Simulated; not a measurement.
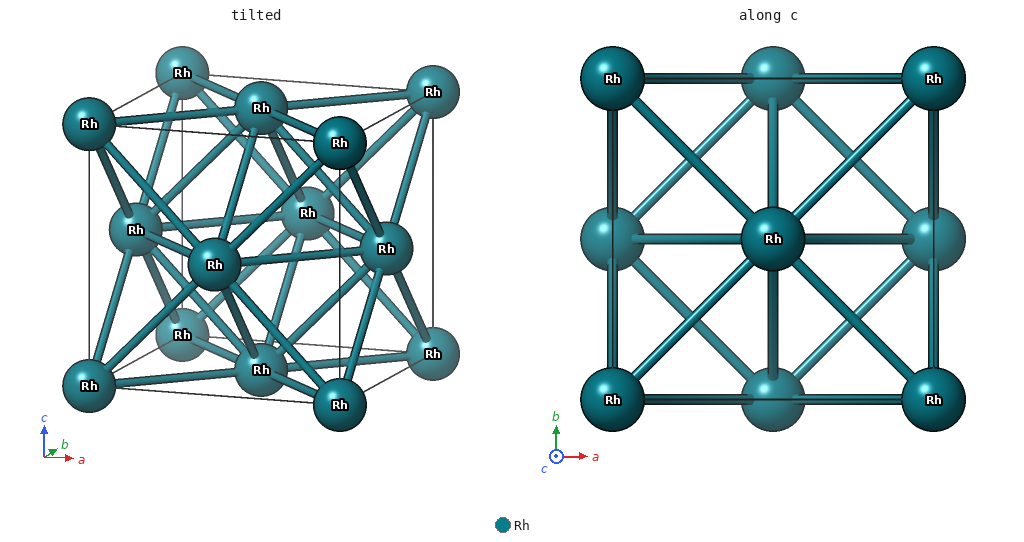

The figure gives a ball-and-stick picture of the atoms, viewed slightly off an axis and along the c axis. Atoms at the boundary of the conventional unit cell (the box) are drawn once for each face, edge or corner they touch.

Cell constants: a = 3.83 Å, b = 3.83 Å, c = 3.83 Å, α = 90.00°, β = 90.00°, γ = 90.00°.

Sticks mark Rh–Rh up to 3.03 Å (cut-off distances).

> Count the atoms in the cell.

4 (rhodium), counting shared atoms by their share.

> What are the crystal system and the lattice centring?

Face-centred cubic.

> Determine the space group.

Fm-3m (No. 225), with Rh on 4a.

> Describe the bonded network.

The bonds build a three-dimensional framework.

The model was built from a structure as deposited in the Crystallography Open Database. The cell was then strained or its atoms displaced on purpose. The atoms were relaxed in a fixed cell with the program, DFT PBE, scalar-relativistic, plane waves, PAW.

Timing: the PBE relaxation behind this (4 atoms in its input) took 5.7 min on one thread of Intel Xeon Platinum 8488C (Sapphire Rapids), with a peak memory of 1 GiB. The host was shared, so the time is rough. The program was a development build.
